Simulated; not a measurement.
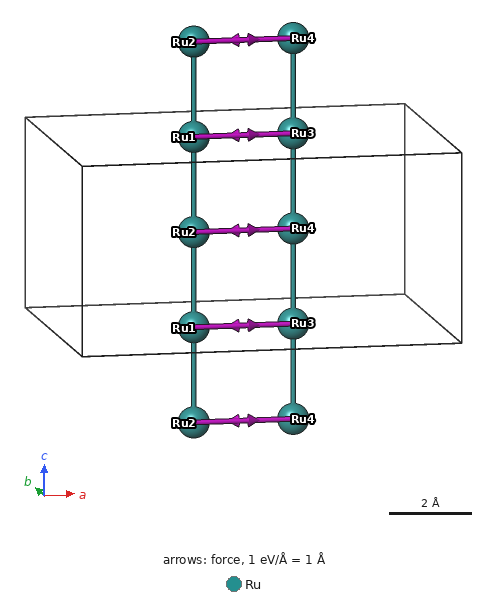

Starting geometry of a wire of composition Ru with the computed forces as purple arrows. The picture is a ball-and-stick view of the cell of the calculation, with the vacuum cut short, seen slightly off an axis.

Case: ladder chain of atoms.

Theory: DFT PBEsol, scalar-relativistic, plane waves, PAW.

The input:
```yaml
crystal:
  lattice:
    - [11.5, 0.0, 0.0]
    - [0.0, 9.3, 0.0]
    - [0.0, 0.0, 4.7387842422]
  atoms:
    - { symbol: Ru, position: [0.3918320988, 0.5, 0.0], spin: 1.5 }
    - { symbol: Ru, position: [0.3918320988, 0.5, 0.5], spin: 1.5 }
    - { symbol: Ru, position: [0.6081679012, 0.5, 0.0], spin: 1.5 }
    - { symbol: Ru, position: [0.6081679012, 0.5, 0.5], spin: 1.5 }
basis:
  ecutwfc: 420
kpoints:
  mp_grid: { grid: [1, 1, 14] }
hamiltonian:
  xc: pbesol
scf:
  occupations: { method: gaussian, width: 0.05 }
output:
  forces: true
  stress: true
  eigenvalues: true
  populations: true
  write_density: true
  write_potential: true
  elf: true
  volumetric_format: npy
magnetization:
  spin_polarized: true
relax:
  adjacent_minimum: "off"
  f_tol: 0.01
  max_steps: 45
  cell: { fix: [a, b, alpha, beta, gamma], stress_tol: 0.03 }
```

Command:
```bash
dft run input.yaml --threads 2 --pin off --max-ram 5120MiB --backend cpu --events-out ev --progress --plain --runs-dir out
```

### Is this structure relaxed? If not, where do the atoms go?

It isn't relaxed: the largest force vector, on Ru atoms, is 1.66 eV/Å. The atoms end up moving mostly along the starting forces (cosine between the two patterns 1.00). The largest moves relative to the structure's centre, 0.10 Å, are those of Ru1, Ru2, Ru3 and Ru4. Along the periodic axis the drawn cell goes c 4.739 → 4.558 Å (−3.8 %). Near-neighbour distances that change, for instance: Ru1–Ru3 2.488 → 2.287 Å, Ru1–Ru2 2.369 → 2.279 Å. Over 5 accepted moves (6 points after the start) the energy falls by 0.869 eV per cell of the calculation. Largest force component: 1.7 eV/Å at the start, 0.0043 eV/Å at the end. At 1 point the geometry stayed and the basis and grid were re-selected for the new cell (energy shift of 0.9 meV per cell of the calculation at most each time). The program noted that the starting moments weren't kept.

Limits of the set-up: the k-point mesh may be coarse for a cell with partly filled bands.

A run of the PBEsol cell relaxation behind this (4 atoms in its input) needed 3.8 min of wall time on 2 threads of Arm Neoverse N1, with a peak memory of 0.84 GiB. The host was shared, and the program was a development build.
